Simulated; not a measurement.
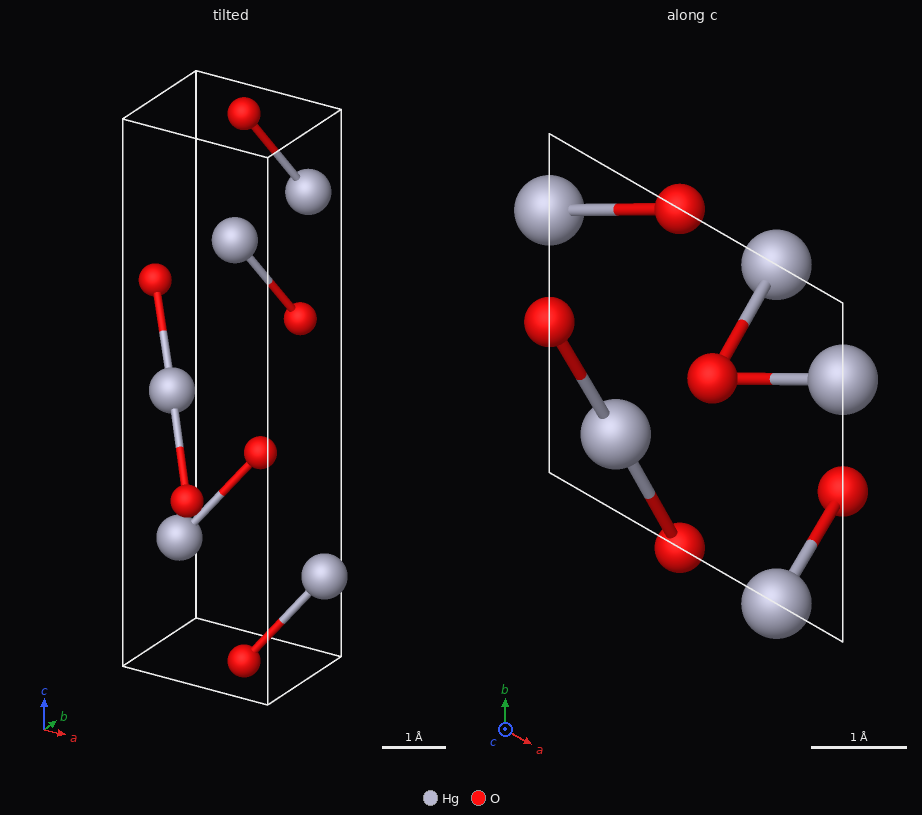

Drawn in the ball-and-stick manner and seen slightly off an axis and along the c axis. Atoms at the boundary of the conventional unit cell (the box) are drawn once for each face, edge or corner they touch.

HgO, space group P3_121 (No. 152), a = 3.567 Å, b = 3.567 Å, c = 9.018 Å, α = 90.00°, β = 90.00°, γ = 120.00°. The cell started as a structure listed in the Materials Project. The cell was then strained or its atoms displaced on purpose. It was the input of a calculation with the program.

This one geometry was computed with an electronic-structure code (DFT, plane waves, PAW) at three levels of theory: PBE, r2SCAN and HSE06.

Question: Which level gives the highest pressure at this volume, and what does that say about its equilibrium volume?

Answer: Highest: PBE (4.3 GPa), which points to the largest equilibrium volume. Lowest, with the smallest volume: r2SCAN (0.1 GPa) and HSE06 (0.2 GPa). Levels within 0.5 GPa of each other can't be told apart.

Question: How does the band gap change with the level of theory?

Answer: PBE: a gap of 1.41 eV, indirect; r2SCAN: a gap of 1.68 eV, indirect; HSE06: a gap of 2.55 eV, indirect.

Question: Collect the results in a table.

Answer:
| level | cutoff (eV) | k-mesh of the run's cell | gap (eV) | pressure (GPa) |
| --- | --- | --- | --- | --- |
| PBE | 420 | 12×12×4 | 1.41 | 4.3 |
| r2SCAN | 500 | 12×12×4 | 1.68 | 0.1 |
| HSE06 | 420 | 6×6×2 | 2.55 | 0.2 |

Gaps are taken on the k-mesh, the band path or extra points of each run.

Wall time of the runs with 6 atoms in the input: PBE single point, 8.8 s; r2SCAN single point, 20 s; HSE06 single point, 85 s. They ran on 4 threads of Arm Neoverse V1. Launch command: `dft run input.yaml --threads 4 --pin off --max-ram 4608MiB --backend cpu --events-out ev --progress --plain --runs-dir out`. This isn't a like-for-like benchmark. The hosts were shared, so the times are rough. The program was a development build.
